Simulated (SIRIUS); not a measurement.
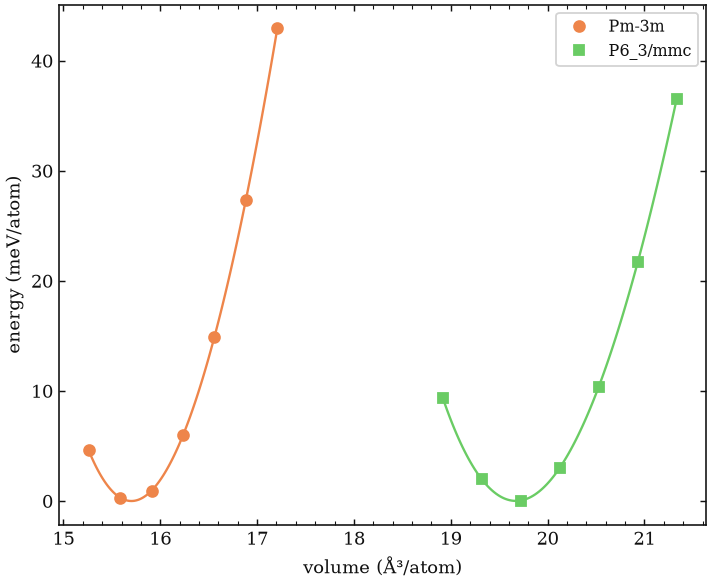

Computed with SIRIUS 7.12.0: all-electron LAPW DFT, no spin polarisation; energies at scaled volumes of the given cell, shape and fractions fixed, counted from the fit's minimum, third-order Birch-Murnaghan fit. Level: LDA.

| setting | value |
| --- | --- |
| occupations | Fermi–Dirac |
| smearing width | 0.05 eV |
| potentials | all electron FP LAPW |

Energy against volume, with one curve for each structure, for Si. Each energy curve has its own zero, so the curves don't rank the structures.

Settings that differ: Pm-3m: k mesh 10×10×10; P6_3/mmc: k mesh 8×8×4.

The fitted equilibrium volumes, smallest first, are Pm-3m 15.702, P6_3/mmc 19.673 Å³/atom. The fitted bulk moduli, smallest first, are P6_3/mmc 96.4, Pm-3m 112.6 GPa.

Timing: of two timed runs behind this (LDA equation of state), the shorter took 77 s of wall time and the longer 18 min, on one thread of Arm Neoverse V1 or Intel Xeon at 2.5 GHz (Skylake/Cascade Lake). The hosts were shared with other jobs, which can slow a run.
